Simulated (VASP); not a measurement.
## Energy of NiHg along an even scaling of the cell

System: NiHg (P4/mmm, 2 atoms in the cell).
Method: Kohn-Sham DFT of a periodic cell, PBE, VASP PAW PBE potentials, recommended, spin-polarised (VASP 6.6.1).

The 7 runs differ only in the geometry, by an even scaling of the cell at fixed fractional positions. The structure derives from an entry of the Crystallography Open Database.

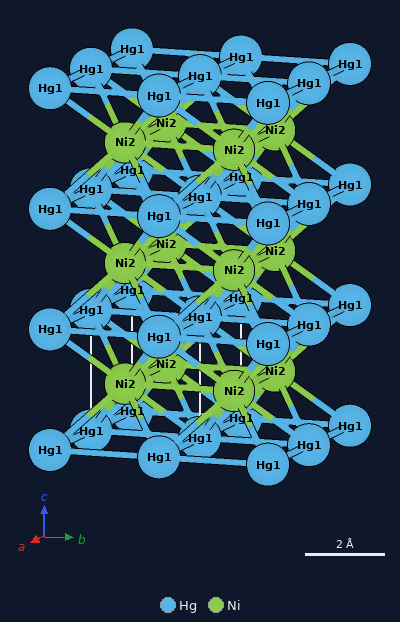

Figure 1. The structure of run 4 (ball-and-stick view of the cell of the calculation, repeated 2 × 2 × 3, seen slightly off an axis; atoms are numbered from 1 in the order of the input).

**INCAR of run 4**
```
PREC = Accurate ; ENCUT = 520
EDIFF = 1E-7 ; ISMEAR = -1
SIGMA = 0.05 ; LREAL = F
LASPH = T ; NELM = 150
ALGO = Normal ; ISIF = 2
LWAVE = F ; LCHARG = T
ISPIN = 2 ; MAGMOM = 0 1
LORBIT = 11 ; LMAXMIX = 4
GGA = PE ; LELF = T
LVHAR = T ; NBANDS = 22
```

**KPOINTS of run 4**
```
Automatic mesh
0
Gamma
  9 9 9
```

**POSCAR of run 4**
```
NiHg
1.0
    2.9839906166      0.0000000000      0.0000000000
    0.0000000000      2.9839906166      0.0000000000
    0.0000000000      0.0000000000      3.1400000000
Hg Ni
1 1
Direct
    0.0000000000      0.0000000000      0.0000000000
    0.5000000000      0.5000000000      0.5000000000
```

Command:
```bash
cat potpaw_PBE.64/Hg/POTCAR potpaw_PBE.64/Ni/POTCAR > POTCAR
mpirun -np 1 vasp_std > vasp.out
```

Run 2 has the same physical settings and fractional positions; its lattice vectors (Å) are:
```
   2.943661    0.000000    0.000000
   0.000000    2.943661    0.000000
   0.000000    0.000000    3.097562
```

**Results, with one run withheld**

| run | volume per atom (Å³) | free energy per atom, from the lowest run given (meV) | pressure (GPa) |
| --- | --- | --- | --- |
| 1 | 13.141 | 218.25 | 35.94 |
| 2 | 13.420 | ? | ? |
| 3 | 13.700 | 112.86 | 24.70 |
| 4 | 13.980 | 73.80 | 19.98 |
| 5 | 14.259 | 42.52 | 15.78 |
| 6 | 14.539 | 18.17 | 12.04 |
| 7 | 14.818 | 0.00 | 8.70 |

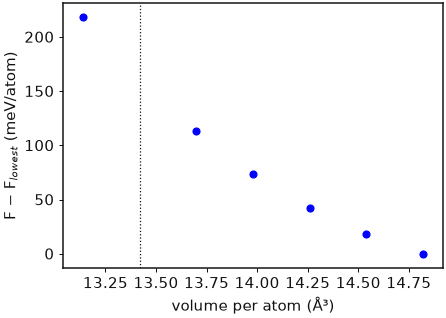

Figure 2. Free energy per atom of the runs given; the dotted line marks run 2.

Fit the runs given and predict run 2.

A cubic polynomial in V^(−2/3) (the Birch–Murnaghan form), fitted to the 6 runs given, misses them by at most 0.03 meV per atom. With x = V^(−2/3) − 0.17171 Å⁻², it reads F = 64.744 + 14482 x + 6.2043e+05 x² + 2.4882e+06 x³ (meV per atom). At run 2 it gives 160.75 meV per atom, and the run itself gives 160.65. The slope of the fit gives a pressure −dF/dV of 30.10 GPa there, and the run prints 30.00 GPa. The two needn't agree exactly: the fit is approximate, and the printed stress carries an error of its own. The fit has no minimum inside this range.

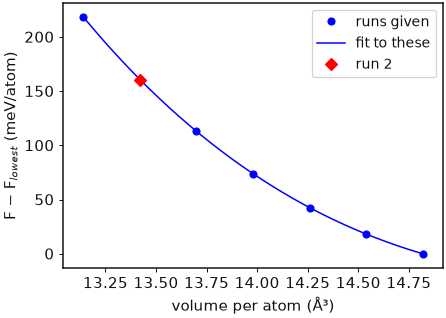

Figure 3. The fit and the withheld run.

**OSZICAR and lines of OUTCAR (run 2)**
```
N       E                     dE             d eps       ncg     rms          rms(c)
DAV:   1     0.147804521976E+03    0.14780E+03   -0.10833E+04  7144   0.124E+03
DAV:   2     0.439074892772E+00   -0.14737E+03   -0.13844E+03  6792   0.279E+02
DAV:   3    -0.517748943301E+01   -0.56166E+01   -0.55578E+01  7740   0.602E+01
DAV:   4    -0.521877026572E+01   -0.41281E-01   -0.41269E-01  7424   0.473E+00
DAV:   5    -0.521942382202E+01   -0.65356E-03   -0.65354E-03  7868   0.619E-01    0.147E+01
DAV:   6    -0.505271580331E+01    0.16671E+00   -0.14678E+00  7782   0.177E+01    0.748E+00
DAV:   7    -0.502183829086E+01    0.30878E-01   -0.15510E+00  7834   0.219E+01    0.936E+00
DAV:   8    -0.485390360936E+01    0.16793E+00   -0.30597E-01  7622   0.802E+00    0.257E+00
DAV:   9    -0.484801225758E+01    0.58914E-02   -0.14431E-02  9894   0.167E+00    0.695E-01
DAV:  10    -0.484788707128E+01    0.12519E-03   -0.67394E-04  8196   0.237E-01    0.167E-01
DAV:  11    -0.484794567121E+01   -0.58600E-04   -0.78810E-05  9088   0.108E-01    0.492E-02
DAV:  12    -0.484794511612E+01    0.55509E-06   -0.58443E-06  8776   0.225E-02    0.250E-02
DAV:  13    -0.484794397576E+01    0.11404E-05   -0.42692E-07  7934   0.760E-03    0.879E-03
DAV:  14    -0.484794406095E+01   -0.85185E-07   -0.25571E-07  7118   0.546E-03
   1 F= -.48479441E+01 E0= -.48437085E+01  d E =-.847114E-02  mag=     0.0001
[... from OUTCAR:]
  free energy    TOTEN  =        -4.84794406 eV
  energy without entropy =       -4.83947292  energy(sigma->0) =       -4.84370849
 E-fermi :   7.7152     XC(G=0): -13.1793     alpha+bet :-12.4968
  free  energy   TOTEN  =        -4.8479440609 eV
  energy  without entropy=       -4.8394729165  energy(sigma->0) =       -4.84370849
```

Notes: Spin–orbit coupling is left out, which matters for Hg.

Wall-clock times with 2 atoms in the input: PBE equation of state (6 runs), 2 to 2.5 min each; PBE single point, 2.4 min. They ran on one MPI rank of AMD EPYC 7R43 (Zen 3). The times give a sense of scale, and aren't a controlled comparison. The hosts were shared with other jobs, which can slow a run.
